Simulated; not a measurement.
System: ScGeAu.

Input file:

```
crystal:
  lattice:
    - [4.3635170053, 0.0, 0.0]
    - [-2.1817585026, 3.7789165765, 0.0]
    - [0.0, 0.0, 7.344448072]
  atoms:
    - { symbol: Sc, position: [0.0, 0.0, 0.0118118424] }
    - { symbol: Sc, position: [0.0, 0.0, 0.5118118424] }
    - { symbol: Ge, position: [0.3333333333, 0.6666666667, 0.3080436728] }
    - { symbol: Ge, position: [0.6666666667, 0.3333333333, 0.8080436728] }
    - { symbol: Au, position: [0.3333333333, 0.6666666667, 0.6793444848] }
    - { symbol: Au, position: [0.6666666667, 0.3333333333, 0.1793444848] }
basis:
  ecutwfc: 420
kpoints:
  mp_grid: { grid: [9, 9, 6] }
hamiltonian:
  xc: pbesol
scf:
  occupations: { method: gaussian, width: 0.1 }
output:
  forces: true
  stress: true
  eigenvalues: true
  write_density: true
  write_potential: true
  elf: true
  volumetric_format: npy
```

Run with:

```sh
dft run input.yaml --threads 1 --pin off --max-ram 1331MiB --backend cpu --events-out ev --progress --plain --runs-dir out
```

Below, planes, directions and counts refer to the conventional cell (a = 4.36 Å, b = 4.36 Å, c = 7.34 Å, α = 90.00°, β = 90.00°, γ = 120.00°).

Space group P6₃mc; changed on purpose from its base cell (strained and moved within a subgroup); not relaxed (largest force 0.5 eV/Å); computed pressure about −7 GPa in this cell.

All numbers below come from an electronic-structure code, DFT PBEsol, scalar-relativistic, plane waves, PAW.

**Predict the valence pseudo-density and electron localisation function between the atoms.**

Ge–Au (2.69 Å): ρ at the midpoint is about 0.36 e/Å³; the ELF is about 0.35 at the midpoint; no shared electron pair shows on this line.
Sc–Au (2.80 Å): ρ is about 0.29 e/Å³ halfway, with its minimum of 0.26 e/Å³ about 1.2 Å from Sc; the ELF is about 0.40 at the midpoint.
Sc–Ge (2.93 Å): the density is about 0.18 e/Å³ at the midpoint; the ELF peaks at about 0.50 in the valence shell of Ge, 1.2 Å from its nucleus, and is about 0.30 at the midpoint.
Sc–Ge (3.33 Å): the density is about 0.13 e/Å³ at the midpoint, with its minimum of 0.12 e/Å³ about 1.5 Å from Sc; the ELF is about 0.30 at the midpoint (no shared electron pair shows on this line).

**Does the calculation give a band gap?**

It has no gap at the Fermi level in this calculation.

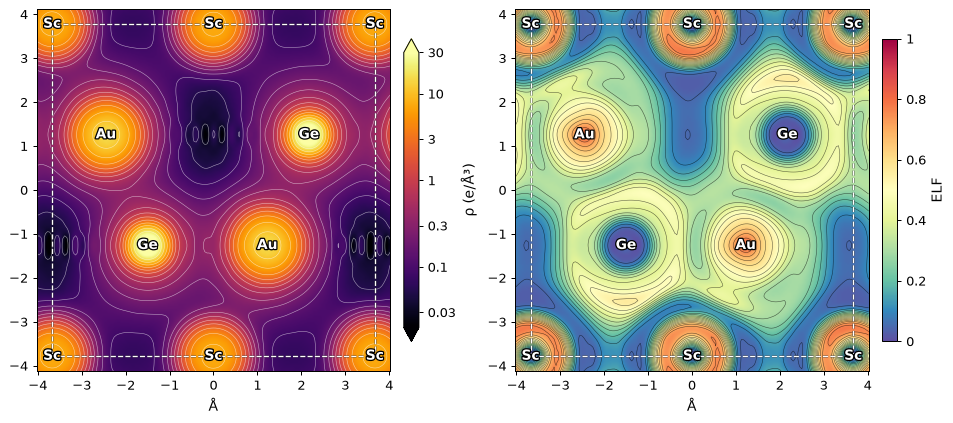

Computed valence pseudo-density and electron localisation function on the (110) plane of the conventional cell, in this order. 

Time and hardware: the PBEsol single point behind this (6 atoms in its input) needed 35 s (wall time) on one thread (processor not recorded). The program was a development build.
